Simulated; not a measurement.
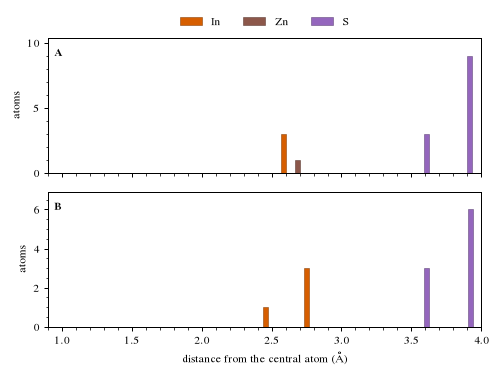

Neighbour shells computed from the structure of ZnIn₂S₄: each bar gives the number of atoms of one element at one distance (within 0.03 Å) from a central atom. Structure used: the geometry relaxed with the program, DFT, PAW plane waves, pbe.

```
a = 3.924 Å, b = 3.924 Å, c = 25.380 Å, α = 90.00°, β = 90.00°, γ = 120.00°
In1  0.3333  0.6667  0.0979
In2  0.6667  0.3333  0.5979
Zn3  0.0000  0.0000  0.4112
Zn4  0.0000  0.0000  0.9112
In5  0.6667  0.3333  0.2560
In6  0.3333  0.6667  0.7560
S7  0.6667  0.3333  0.4303
S8  0.3333  0.6667  0.9303
S9  0.0000  0.0000  0.0551
S10  0.0000  0.0000  0.5551
S11  0.3333  0.6667  0.1947
S12  0.6667  0.3333  0.6947
S13  0.0000  0.0000  0.3053
S14  0.0000  0.0000  0.8053
```

Which atom of the list is the centre of each panel?

Answer. panel A: S13 (or an equivalent site: S14); panel B: S11 (or an equivalent site: S12).

List the closest shells (up to six) of each central atom.

Answer. Panel A: 3 In at 2.59 Å, 1 Zn at 2.69 Å, 3 S at 3.61 Å, 9 S at 3.92 Å
Panel B: 1 In at 2.46 Å, 3 In at 2.75 Å, 3 S at 3.61 Å, 6 S at 3.92 Å

The run behind this (14 atoms in its input) took 5.2 min (wall time) on 2 threads (processor not recorded). The command was `dft run input.yaml --threads 2 --pin off --max-ram 2560MiB --backend cpu --events-out ev --progress --plain --runs-dir out`. The program was a development build.
